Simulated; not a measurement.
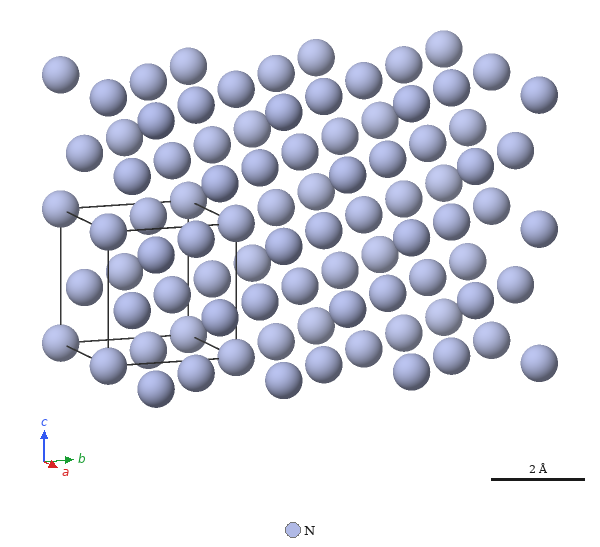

*The structure (ball-and-stick view of the cell 4 times as large as that of the calculation, set on its symmetry axes, repeated 2 × 3 × 2, seen slightly off an axis).*

## Single-point calculation of N

N (Fm-3m, 1 atom in the cell), computed with DFT PBE+D3(BJ), scalar-relativistic, plane waves, PAW, no spin polarisation.

The structure derives from a Materials Project entry. It belongs to a series of runs on one base structure; here: strain -0.050 along x and y, -0.050 along z, atoms carried along.

The input
```yaml
crystal:
  lattice:
    - [0.0, 1.4761181795, 1.4761181795]
    - [1.4761181795, 0.0, 1.4761181795]
    - [1.4761181795, 1.4761181795, 0.0]
  atoms:
    - { symbol: "N", position: [0.0, 0.0, 0.0] }
basis:
  ecutwfc: 420
kpoints:
  mp_grid: { grid: [26, 26, 26] }
hamiltonian:
  xc: pbe
  dispersion: d3bj
scf:
  occupations: { method: gaussian, width: 0.15 }
output:
  forces: true
  stress: true
  eigenvalues: true
```

Machine: 1 thread of an x86-64 CPU, shared host.

Run as:
```bash
dft run input.yaml --threads 1 --pin off --max-ram 1228MiB --backend cpu --events-out ev --progress --plain --runs-dir out
```

Output
```
Engine: dft, x86_64-unknown-linux-gnu
Pseudopotentials: kind: paw
Pseudopotential: N, paw, valence charge 5, recommended cutoff 420 eV (normal), N.paw
Functional definition: PBE
  parameter kappa = 0.804
  parameter beta = 0.06672455060314922
  exchange = pbe_x(kappa = kappa, mu = beta*pi^2/3)
  correlation = pbe_c(beta = beta)
Crystal: 1 atoms, lattice volume = 6.433 Å³
Basis set: ecut = 420 eV, 137 PW (Γ), exchange–correlation on 30×30×30 points (8 copies of the dense FFT grid, shifted against one another)
Bands: 7, of which v1, the nominal top of the filled ones, is band 3 counted from 1 (2 counted from 0)
Symmetry: 48 space group operations
Space group: Fm-3m (ITA 225), of the structure as read, at distance tolerance 1.9e-5 Å
k-points: 511 of 17576
Non-local potential: N, projectors of the file, l = 0: 2, l = 1: 2, l = 2: 1
PAW form: soft (Blöchl's): semilocal exchange-correlation on the pseudo side does not see the compensation charge
PAW one-centre angular grid: N, 110 points (default); XC on 64 Gauss nodes
Initial density: superposition of atomic densities (neutral atoms: chi_scale 0, normalization atom), corrected by the library's trained network
Initial wavefunctions: pseudopotential atomic-orbital guess
Functional: x = pbe(κ = 0.804, μ = 0.2195149727645171), c = pbe(β = 0.06672455060314922)
SCF iter   1: F=—  HF=-379.510171 eV  |F-HF|=—  |Δ(HF+E_count)|=         —  Δρ=2.97e-3  dr2=2.58e-4  ethr=1.77e-3  ⟨swp⟩=5.0  Hψ=25511  notcnv=0
preconditioner: auto → none  [metal: Δε(μ)=0.023 eV  Ē_g=27.015 eV  σ=0.150 eV  W_gap=0.09  n_scr=0 (ndim 8)  ℏωp=32.7 eV  f_vac=0.000  D(μ)=0.59/eV (n_scr^D=8)]
SCF iter   2: F=—  HF=-379.510026 eV  |F-HF|=—  |Δ(HF+E_count)|=   1.45e-4  Δρ=2.26e-3  dr2=1.80e-4  ethr=5.16e-6  ⟨swp⟩=1.7  Hψ=8372  notcnv=0
SCF iter   3: F=—  HF=-379.510079 eV  |F-HF|=—  |Δ(HF+E_count)|=   5.37e-5  Δρ=1.61e-3  dr2=8.86e-5  ethr=3.60e-6  ⟨swp⟩=2.1  Hψ=4612  notcnv=0
SCF iter   4: F=—  HF=-379.510058 eV  |F-HF|=—  |Δ(HF+E_count)|=   2.10e-5  Δρ=1.07e-3  dr2=4.09e-5  ethr=1.77e-6  ⟨swp⟩=1.0  Hψ=3346  notcnv=0
iter 5 did not close the SCF: its close was put off for the readings that it lacked (scf_convergence_deferred on its scf_iter line)
SCF iter   5: F=-379.510040 eV  HF=-379.510040 eV  |F-HF|=2.44e-8  |Δ(HF+E_count)|=   1.81e-5  Δρ=3.67e-5  dr2=4.07e-8  ethr=8.18e-7  ⟨swp⟩=2.0  Hψ=4416  notcnv=0
SCF iter   6: F=-379.510040 eV  HF=-379.510040 eV  |F-HF|=7.59e-9  |Δ(HF+E_count)|=   7.25e-9  Δρ=1.89e-5  dr2=1.35e-8  ethr=8.13e-10  ⟨swp⟩=3.0  Hψ=13482  notcnv=0
WARN: dispersion: an atom stands within reach of a switch of its C6 between two reference coordination numbers of its element: through that C6 alone, e_disp changes by 0.025 eV or more while the distances to its neighbours run over a stretch of 0.05 Å that contains this geometry (sites counted from 0 in the run's list of atoms or, in a supercell that it derives, in that cell's: here a list of 1) — site 0 (N): coordination number 2.253 (about 1.62 to 2.88 with every neighbour 0.05 Å farther or nearer), switch near 2.502 between the references 2.014 (weight 0.87) and 2.990 (weight 0.12), e_disp changing by some 0.03 eV. This is how the published method behaves, and the energy and the forces stay consistent. Where you compare this geometry's total energy with another's, compare their components.e_disp too, and, where the geometries are yours to choose, keep both on one side of the switch, which a site's coordination number tells: a relaxation that ends in reach of it can search the other side under relax.adjacent_minimum: search, except where no move that the cell, the constraints and the symmetry allow carries the atom there
SCF 1 converged in 6 iterations: F = -379.510040 eV  dr2 = 1.35e-8
  greatest PAW one-centre occupation: 0.885 electrons in one spin orbital (limit 2), on the N atom at site 0 (counted from 0), in its partial waves of l = 0
```

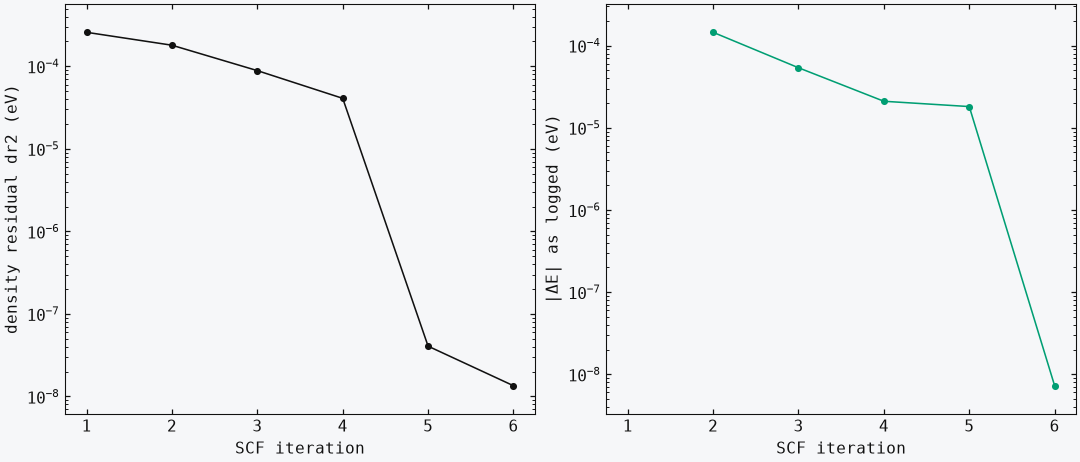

*Convergence of the self-consistent field: density residual dr2 and size of the energy change against the SCF iteration.*

The residual falls at every step.

```
SCF converged after 6 iterations
Free energy (F): -379.510040 eV
Harris-Foulkes:  -379.510040 eV  (|F-HF|=7.59e-9)
Internal energy: -379.503435 eV  (E = F + TS)
E sigma→0 (E₀):  -379.506738 eV
Entropy (-TS):   -0.006606 eV (-6.606 meV/atom)
Fermi energy:    11.043464 eV
--- Per-component energies (eV) ---
  E_band       = 13.721973
  E_kinetic    = 122.160381
  E_local      = -107.443582  (includes V_loc(G=0)·N_el)
  E_nonlocal   = 48.310247
  E_hartree    = 20.933924
  E_xc         = -58.673068
  E_vxc        = -74.544949  (∫ρ·V_xc dr)
  E_paw        = -125.065396  (= ΣΔE_a)
  E_vpaw       = -16.629074  (= ΣTr[D̂ρ^β])
  E_aug_tail   = 0.000077  (compensation charges beyond the density's cutoff)
  E_ewald      = -279.535496
  E_disp       = -0.190521  (pairwise vdW)
  E_smearing   = -0.006606  (= −TS)
  E_closure    = 0.000000  (closes the sum)
  Σ components = -379.510040   (vs F -379.510040, Δ=0.00e0)
--- Forces (eV/Å), atoms counted from 1 ---
  atom   1  N     -0.00000000     0.00000000     0.00000000
  max |Σ_I F_I| component: 6.68e-33 eV/Å
--- Stress (GPa, compression-positive) ---
       45.074954      -0.000000      -0.000000
        0.000000      45.074954      -0.000000
       -0.000000       0.000000      45.074954
  P = ⅓ Tr σ = 45.0750 GPa (450.750 kbar)
--- Band table (eV; the first three rows and the last of 511) ---
  k-point 0: bands = ["-11.2244", "15.9526", "15.9526", "15.9526", "38.6875", "44.9666", "44.9666"]
  k-point 1: bands = ["-11.1625", "15.7882", "15.9283", "15.9283", "38.7241", "44.2045", "45.0485"]
  k-point 2: bands = ["-10.9771", "15.2976", "15.8587", "15.8587", "38.8238", "42.7677", "45.2747"]
  k-point 510: bands = ["0.9157", "5.6968", "6.6049", "9.1958", "31.3035", "38.8736", "40.9147"]
```

Key numbers

| quantity | value |
| --- | --- |
| outcome | converged |
| space group (tolerance 0.01 Å) | Fm-3m (225) |
| electrons treated | 5 |
| free energy | −379.5100 eV |
| Fermi energy | 11.043 eV |
| gap on the k-point mesh | none (metallic) |
| pressure | 45.07 GPa |
| largest force (length of the vector) | under 0.001 eV/Å |
| wall time | 3 s |
| peak memory | 0.34 GiB |

Notes

The cell holds an odd number of electrons but the run has no spin polarisation. The cell is under a pressure of 45 GPa at this level, so it is not at its volume of zero pressure.
